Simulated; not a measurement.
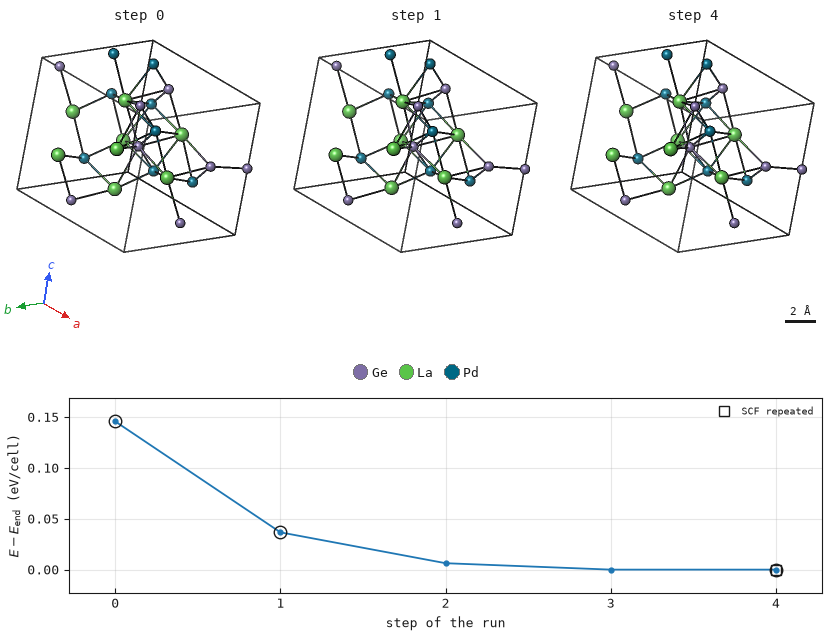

Frames of a relaxation of a defect cell of composition La8Ge7Pd8, marked on the history of the run. A ball-and-stick model of the cell of the calculation (origin shifted), seen from a free direction.

Atoms near the defect were shaken at random by about 0.05 Å in each direction, so part of the fall in energy undoes that.

The calculation used DFT PBE, scalar-relativistic, plane waves, PAW. Set-up: plane-wave cutoff 420 eV; k-point mesh 3 × 3 × 3; occupations gaussian; smearing width 0.05 eV; no spin polarisation; atoms relaxed in a fixed cell; force threshold 0.03 eV/Å; at most 40 steps.

What happens along the run?

A Ge atom moves most: 0.19 Å roughly along [−1 0 −1]. By element the largest moves are Ge 0.19 Å, Pd 0.16 Å, La 0.09 Å. The cell doesn't change. Among the contacts that change: Ge–La 3.375 → 3.206 Å, La–Pd 3.393 → 3.250 Å, La–Pd 3.283 → 3.173 Å, Ge–La 3.142 → 3.250 Å. After 3 accepted moves (4 points after the start) the energy has fallen by 0.146 eV per cell of the calculation. The largest force component goes from 0.38 to 0.024 eV/Å. 1 step only repeated the SCF at the same geometry. From step 0 to 1: a Ge atom moves most (0.13 Å), energy −0.109 eV per cell of the calculation. From step 1 to 4: Ge and Pd atoms move most (0.07 Å), energy −36.6 meV per cell of the calculation.

```
step  E − E(0), meV/atom  largest force component, eV/Å                         note
   0                0.00                         0.3791                             
   1               -4.74                         0.1806                             
   2               -6.06                         0.1040                             
   3               -6.33                         0.0245                             
   4               -6.33                         0.0245  same geometry, SCF repeated
```

Cost: the PBE relaxation behind this (23 atoms in its input) needed 58 s on 8 threads of AMD EPYC 9R45 (Zen 5), with a peak memory of 4.6 GiB. The command was `dft run input.yaml --threads 8 --pin off --max-ram 14336MiB --backend cpu --events-out ev --progress --plain --runs-dir out`. The host was shared, so the time is rough. The program was a development build.
